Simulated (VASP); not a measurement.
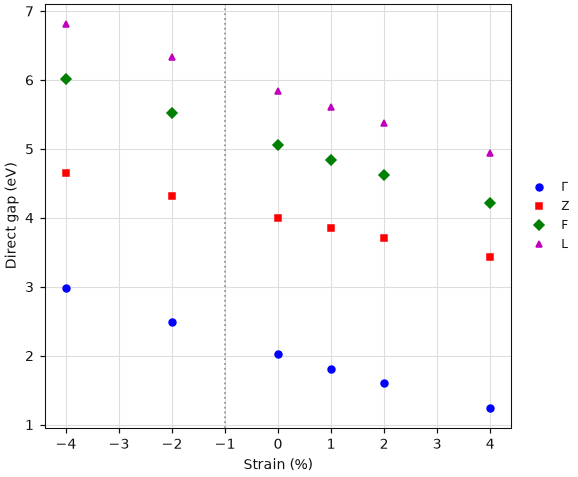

Direct gap at each named k point. One run is left out (dotted line).

System: SnO₂, space group R-3m, 3 atoms in the primitive cell; unstrained, a = 3.234 Å, c = 14.402 Å (hexagonal axes). The cell is strained along x and y by the value listed, with the other lengths fixed. The atoms keep their fractional positions. Computed with VASP 6.6.1: PBE, VASP PAW PBE potentials, release 64 (Sn_d, O), no spin polarisation, no spin-orbit coupling, 10×10×10 k mesh, 520 eV cutoff.

```
strain  Γ (eV)  Z (eV)  F (eV)  L (eV)  gap on the mesh (eV)
  −4 %    2.98    4.65    6.01    6.82                  2.74
  −2 %    2.48    4.32    5.52    6.34                  2.31
   0 %    2.03    4.00    5.06    5.85                  1.91
  +1 %    1.81    3.85    4.83    5.61                  1.73
  +2 %    1.61    3.71    4.62    5.38                  1.53
  +4 %    1.24    3.43    4.21    4.94                  1.18
```

> What does the missing run, at −1 %, give?

Fits through the other points give 2.25 eV at Γ, 4.16 eV at Z, 5.28 eV at F and 6.09 eV at L (parabolas). The run itself gives 2.25, 4.16, 5.28 and 6.09 eV, within 0.01 eV of the estimates.

The smallest gap over all k points computed is 2.74, 2.31, 2.11, 1.91, 1.73, 1.53 and 1.18 eV in turn; it lies up to 0.24 eV under the lowest value plotted. LDA, GGA and most meta-GGA functionals understate gaps. Most measured crystals of this composition in the Crystallography Open Database have another space group (No. 136).

Cost: 7 timed runs behind this (PBE single point; inputs of 3 atoms) took 87 s to 1.9 min of wall time each (median 1.7 min), on one MPI rank of Intel Xeon Platinum 8488C (Sapphire Rapids). Launch command: `mpirun -np 1 vasp_std > vasp.out`. The hosts were shared with other jobs.
